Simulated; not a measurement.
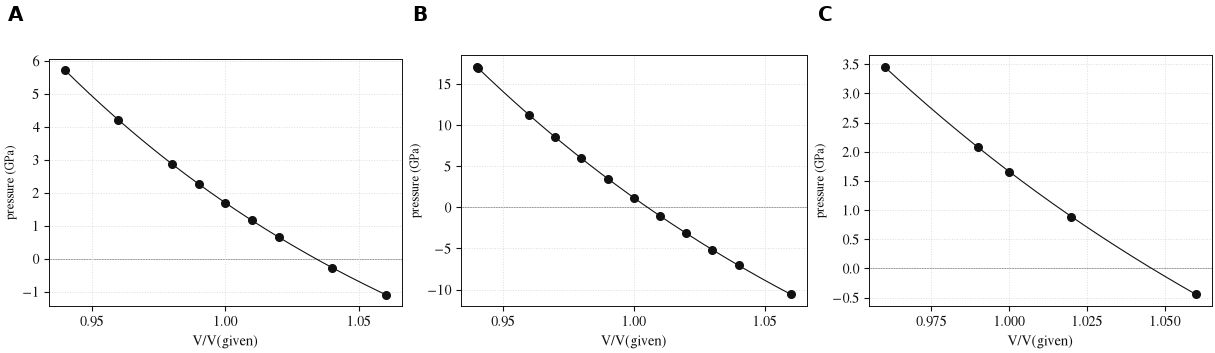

Each panel shows the pressure against V/V(given) for one of these solids: AgCl, Cmcm (No. 63), 20.4 Å³/atom; MgTe, P6_3mc (No. 186), 33.0 Å³/atom; ZrC, Fm-3m (No. 225), 13.0 Å³/atom.

Calculation: periodic Kohn-Sham DFT of a crystal at fixed atoms, scaled to the stated factor times the given cell; pressure positive in compression, energy less spherical unpolarised free atoms. Level: PBE.

### Match the panels to the solids.

A is AgCl (pressure from −1.090 GPa to 5.717 GPa); B is ZrC (pressure from −10.6 GPa to 17.1 GPa); C is MgTe (pressure from −0.445 GPa to 3.455 GPa).

For AgCl, limits of the calculation: field gradient without spin-orbit coupling on heavy atoms; the atomic fractions, and in a volume scan the shape, are frozen while scaling, which makes layered, chain and framework solids too stiff.

For MgTe, limits of the calculation: field gradient without spin-orbit coupling on heavy atoms; no spin-orbit coupling on heavy atoms; the atomic fractions, and in a volume scan the shape, are frozen while scaling, which makes layered, chain and framework solids too stiff.

Cost: 26 timed runs behind this (inputs of 2 to 4 atoms) took 2.8 to 48 s of wall time each (median 12 s), on one thread of various Arm Neoverse and Intel Xeon processors. The hosts were shared, so the times are rough. The program was a development build.
